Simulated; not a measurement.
System: TaS₂, space group P6_3/mmc (No. 194).

Starting cell:
```
CELL_PARAMETERS angstrom
3.31400 0.00000 0.00000
-1.65700 2.87001 0.00000
0.00000 0.00000 12.09700
ATOMIC_POSITIONS crystal
Ta 0.00000 0.00000 0.25000
Ta 0.00000 0.00000 0.75000
S 0.33333 0.66667 0.12120
S 0.66667 0.33333 0.62120
S 0.33333 0.66667 0.37880
S 0.66667 0.33333 0.87880
```

One of the inputs:
```
crystal:
  lattice:
    - [3.3140007846, 0.0, 0.0]
    - [-1.6570003923, 2.8700088676, 0.0]
    - [0.0, 0.0, 12.097]
  atoms:
    - { symbol: Ta, position: [0.0, 0.0, 0.25] }
    - { symbol: Ta, position: [0.0, 0.0, 0.75] }
    - { symbol: S, position: [0.3333333333, 0.6666666667, 0.1212] }
    - { symbol: S, position: [0.6666666667, 0.3333333333, 0.6212] }
    - { symbol: S, position: [0.3333333333, 0.6666666667, 0.3788] }
    - { symbol: S, position: [0.6666666667, 0.3333333333, 0.8788] }
kpoints:
  mp_grid: { grid: [7, 7, 2] }
  band_path:
    path:
      - [0.0, 0.0, 0.0]
      - [0.5, 0.0, 0.0]
      - [0.3333333333, 0.3333333333, 0.0]
      - [0.0, 0.0, 0.0]
      - [0.0, 0.0, 0.5]
      - [0.5, 0.0, 0.5]
      - [0.3333333333, 0.3333333333, 0.5]
      - [0.0, 0.0, 0.5]
      - [0.5, 0.0, 0.5]
    npoints: 8
scf:
  occupations: { method: fermi_dirac, width: 0.01 }
hamiltonian:
  xc: pbe
  pseudopotentials: { kind: all_electron, datasets: crystal }
output:
  forces: true
  stress: true
  eigenvalues: true
  efg: { contact_densities: true }
```

Command:
```bash
dft run input.yaml --threads 2 --pin off --max-ram 8192MiB --backend cpu --events-out ev --progress --plain --runs-dir out
```

How it was computed, with an electronic-structure code: periodic Kohn-Sham DFT of a crystal at fixed atoms, scaled to the stated factor times the given cell; pressure positive in compression. Level: PBE.

- method: all-electron PAW
- relativity: scalar
- k mesh: 7×7×2
- occupations: Fermi–Dirac
- smearing width: 0.01 eV
- nucleus: Gaussian

V(given) is 19.18 Å³/atom.

What does the calculation give for the pressure and largest field gradient Vzz against V/V(given)? The V/V(given) takes the values 0.94, 0.96, 0.98, 0.99, 1.00, 1.01, 1.02, 1.04, 1.06.

The pressure falls from 13.0 GPa at V/V(given) 0.94 to −4.2 GPa at 1.06, and changes sign near 1.02. The largest field gradient Vzz rises from −17.523 1e21 V/m² at V/V(given) 0.94 to −15.025 1e21 V/m² at 1.06. The volume at zero pressure from a fit of the pressures is 19.6 Å³/atom. The bulk modulus from that fit is 128 GPa.

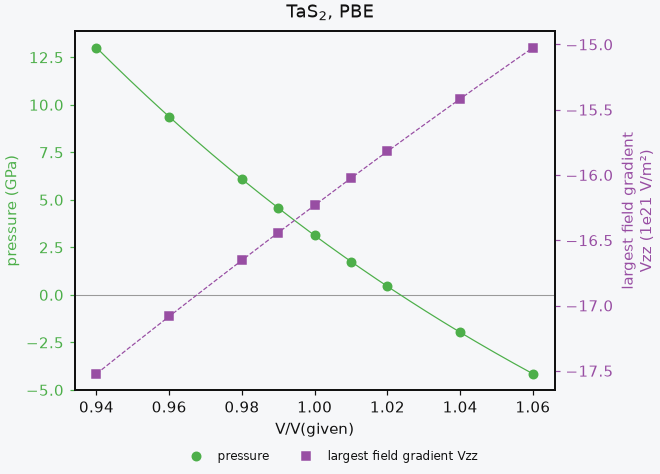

Limits of the calculation: field gradient without spin-orbit coupling on heavy atoms; no gap: field gradients move with the k mesh; no spin-orbit coupling on heavy atoms; shape and atomic fractions are frozen while scaling, which makes layered, chain and framework solids too stiff.

Run times: 9 timed runs behind this (inputs of 6 atoms) took 8.6 to 29 s of wall time each (median 9.2 s), on 2 threads of Intel Xeon 6975P-C (Granite Rapids). The hosts were shared, and the program was a development build.
